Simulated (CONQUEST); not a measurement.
System: Bi₂Pd, space group I4/mmm (No. 139).

Starting cell:
```cif
data_structure
_symmetry_space_group_name_H-M 'P 1'
_symmetry_Int_Tables_number 1
_cell_length_a 3.3620
_cell_length_b 3.3620
_cell_length_c 12.9830
_cell_angle_alpha 90.000
_cell_angle_beta 90.000
_cell_angle_gamma 90.000
_cell_volume 146.75
loop_
_atom_site_label
_atom_site_type_symbol
_atom_site_fract_x
_atom_site_fract_y
_atom_site_fract_z
_atom_site_occupancy
Bi1 Bi 0.00000 0.00000 0.63700 1
Bi2 Bi 0.50000 0.50000 0.13700 1
Bi3 Bi 0.00000 0.00000 0.36300 1
Bi4 Bi 0.50000 0.50000 0.86300 1
Pd1 Pd 0.00000 0.00000 0.00000 1
Pd2 Pd 0.50000 0.50000 0.50000 1
```

Calculation (CONQUEST 1.3): DFT in numerical atomic orbitals with pseudopotentials, no spin polarisation; energies at scaled volumes of the given cell, shape and fractions fixed, counted from the fit's minimum, third-order Birch-Murnaghan fit. Level: PBE.

- k mesh: 8×8×2
- occupations: Fermi–Dirac
- smearing width: 0.05 eV
- potentials: PseudoDojo NC PBE
- program settings: basis DZP, grid points 32,32,128

Predict the energy and pressure against volume. The volume takes the values 22.99, 23.48, 23.97, 24.46, 24.95, 25.44, 25.93 Å³/atom.

A third-order Birch–Murnaghan fit gives V0 = 25.84 Å³/atom, B0 = 82 GPa and B′ = 3.4. The energy falls from 95.36 meV/atom at volume 22.99 Å³/atom to 0.03 meV/atom at 25.93 Å³/atom. The pressure falls from 11.95 GPa at volume 22.99 Å³/atom to 0.04 GPa at 25.93 Å³/atom.

```
volume (Å³/atom)  energy (meV/atom)  pressure (GPa)
           22.99              95.36           11.95
           23.48              63.39            9.10
           23.97              38.91            7.07
           24.46              20.46            5.03
           24.95               8.24            3.08
           25.44               1.80            1.25
           25.93               0.03            0.04
```

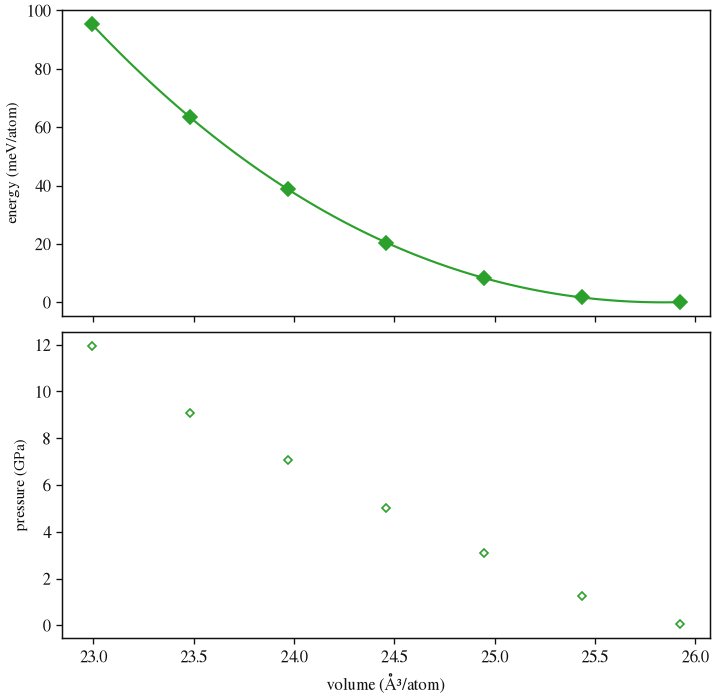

Note: the fit and the printed pressures don't fully agree, or the minimum lies near the end of the range; spin-orbit coupling left out, heavy elements; shape and atomic fractions are frozen while scaling, which makes layered, chain and framework solids too stiff.

The PBE equation of state behind this took 14 min on one thread of Intel Xeon Platinum 8488C (Sapphire Rapids). The host was shared with other jobs, which can slow a run.
